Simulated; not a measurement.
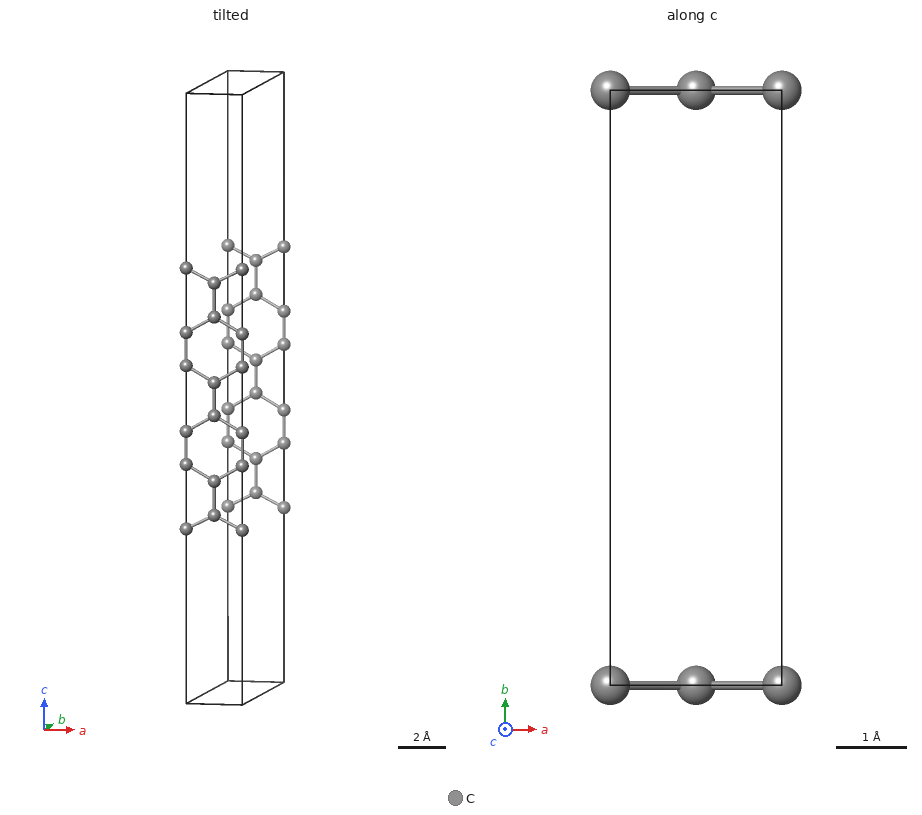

A ball-and-stick rendering, viewed slightly off an axis and along the c axis. The parallelepiped is the simulation cell. Cell: a = 2.459 Å, b = 8.523 Å, c = 26.357 Å, α = 90.00°, β = 90.00°, γ = 90.00°.

What can be read from this drawing?

- The element is carbon.
- The cell holds twelve atoms.
- Neighbours within bonding distance: C 2 to 3 (mean 2.8).
- The bonds build C chains along [100].

Its origin is a structure based on an entry of the Materials Project, from which, or from its relaxed cell, a slab was cut. The atoms were relaxed in a fixed cell with the program, DFT PBEsol, scalar-relativistic, plane waves, PAW.

The PBEsol relaxation behind this needed 5.4 min (wall time) on one thread of Intel Xeon Platinum 8259CL (Skylake/Cascade Lake). Shared host; development build.
